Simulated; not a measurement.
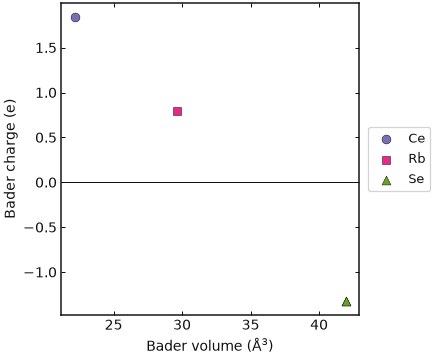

(Drawn from a calculation with the program.)

Bader charges of the atoms (positive: electrons lost), against the volumes of their basins.

This input was run:

```
crystal:
  lattice:
    - [2.217041, 3.840024, 0.0]
    - [-2.217041, 3.840024, 0.0]
    - [-2.217041, 1.280005, 7.969411]
  atoms:
    - { symbol: Se, position: [0.2345, 0.531, 0.7035] }
    - { symbol: Se, position: [0.7655, 0.469, 0.2965] }
    - { symbol: Ce, position: [0.5, 0.0, 0.5] }
    - { symbol: Rb, position: [0.0, 0.0, 0.0] }
kpoints:
  mp_grid: { grid: [6, 6, 6], shift: [0, 0, 0] }
  band_path:
    path:
      - [0.0, 0.0, 0.0]
      - [0.0, 0.0, 0.5]
      - [0.31613517, -0.31613517, 0.18386483]
      - [0.31613517, -0.36772966, -0.18386483]
      - [0.5, 0.0, 0.0]
      - [0.0, 0.0, 0.0]
      - [0.34193242, -0.34193242, -0.34193242]
      - [0.31613517, -0.34193242, 0.0]
      - [0.0, -0.5, 0.0]
      - [0.0, 0.0, 0.0]
    npoints: 6
magnetization:
  spin_polarized: false
scf:
  occupations: { method: fermi_dirac }
  lower_state_search: "off"
  max_iter: 200
hamiltonian:
  pseudopotentials: { kind: paw }
  xc: r2scan
basis:
  ecutwfc: 500
  fft_grid_basis: typed
output:
  forces: true
  stress: true
  eigenvalues: true
  bader: true
  populations: true
  elf: true
  write_potential: true
  volumetric_format: npy
  dos:
    e_range: [-12, 8]
    de: 0.05
    projected: { site_lists: { Ce: [Ce], Rb: [Rb], Se: [Se] } }
checkpoint:
  read: saved_state
```

What are the charges by element?

Answer. The Bader charges are Ce +1.84 e, Rb +0.80 e and Se −1.32 e. Summed over the cell, Ce gives up most (1.8 e) and Se takes most (2.6 e).

Which atoms take the most room?

Answer. Se has the largest basins, 41.9 Å³ on average, and Ce the smallest, 22.2 Å³.

The run behind this (4 atoms in its input) took 68 s of wall time on one thread (processor not recorded). The program was a development build.
